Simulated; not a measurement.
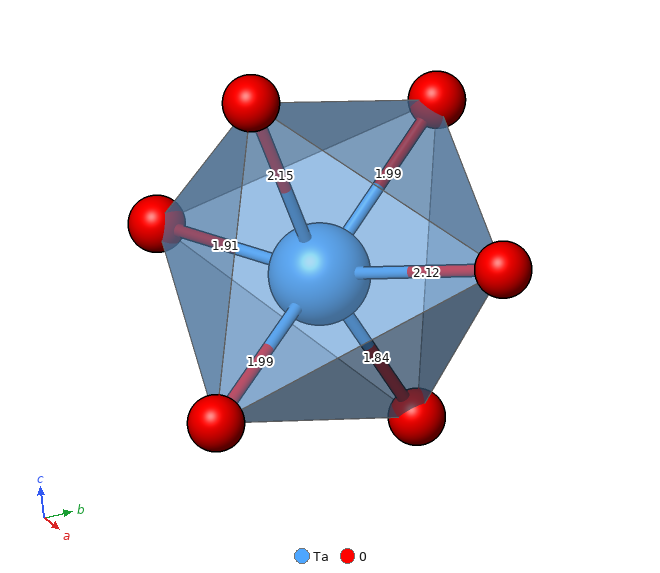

Coordination of Ta in Ta₂O₅ (C2/c); bond lengths in Å. The shape measure S (0 to 100) is the computed least-squares distance from an ideal polyhedron; S = 0 means ideal. Origin: coordinates from a relaxation (final pressure about 1 GPa) with the program, DFT, PAW plane waves, r2scan.

### Name the coordination polyhedron and say how regular it is.

TaO6: a slightly distorted octahedron (coordination number 6, S = 0.45; next best trigonal prism, S = 15.4).

### Does the central atom sit at the centroid of its ligands?

No, it is displaced by 0.25 Å; the site symmetry is 1.

The run behind this (14 atoms in its input) took 4.6 min of wall time on 2 threads of Arm Neoverse V1. The host was shared with other jobs. The program was a development build.
